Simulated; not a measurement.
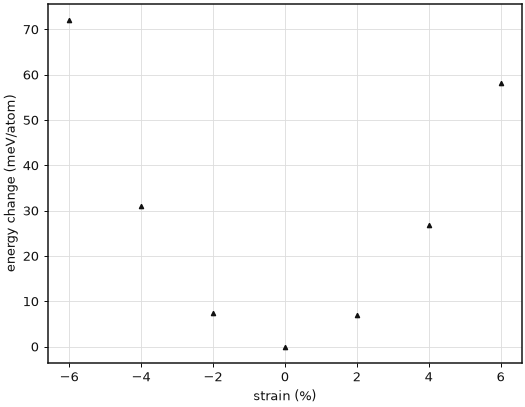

The figure shows the energy change against strain for HfO₂, space group P4_2/mnm (No. 136).

Structure:
```xyz
6
Lattice="4.8804 0.0000 0.0000 0.0000 4.8804 0.0000 0.0000 0.0000 3.2377" Properties=species:S:1:pos:R:3 pbc="T T T"
Hf    0.0000    0.0000    0.0000
Hf    2.4402    2.4402    1.6188
O     0.9508    3.9296    1.6188
O     1.4894    1.4894    0.0000
O     3.3910    3.3910    0.0000
O     3.9296    0.9508    1.6188
```

Method: energy, stress and cell of a relaxed crystal along a series of strains, atoms and what the cell freedom names relaxed within the symmetry; stress is positive in compression; plane waves with PAW datasets, Γ-centred k mesh; energies extrapolated to zero smearing. Level: PBE, no spin polarisation.

```json
{"setting": "wave cutoff", "value": "420 eV"}
{"setting": "k mesh", "value": "6×6×8"}
{"setting": "occupations", "value": "Gaussian"}
{"setting": "smearing width", "value": "0.02 eV"}
{"setting": "strain kind", "value": "stretch along c with a and b held"}
{"setting": "cell freedom", "value": "cell held, only c stretched"}
```

From this curve and the settings, what does the calculation give for the band gap, c/a and stress xx at the same points?

The band gap stays open and runs from 3.793 eV at strain −6 % to 3.637 eV at 6 %, with its largest value, 3.902 eV, at −2 %. The c/a rises from 0.6236 at strain −6 % to 0.7032 at 6 %. The stress xx falls from 9.80 GPa at strain −6 % to −7.21 GPa at 6 %, and changes sign near 0 %.

| strain (%) | band gap (eV) | c/a | stress xx (GPa) |
| --- | --- | --- | --- |
| −6 | 3.793 | 0.6236 | 9.80 |
| −4 | 3.867 | 0.6369 | 6.21 |
| −2 | 3.902 | 0.6501 | 2.96 |
| 0 | 3.902 | 0.6634 | 0.02 |
| 2 | 3.875 | 0.6767 | −2.64 |
| 4 | 3.800 | 0.6899 | −5.05 |
| 6 | 3.637 | 0.7032 | −7.21 |

Wall times with 6 atoms in the input: PBE single point, 5 s on one thread of Intel Xeon 6975P-C (Granite Rapids); PBE relaxation (6 runs), 24 to 32 s each on one thread of AMD EPYC 7R43 (Zen 3). Launch command: `dft run input.yaml --threads 1 --pin off --max-ram 2560MiB --backend cpu --events-out ev --progress --plain --runs-dir out`. This isn't a like-for-like benchmark. The hosts were shared, and the program was a development build.
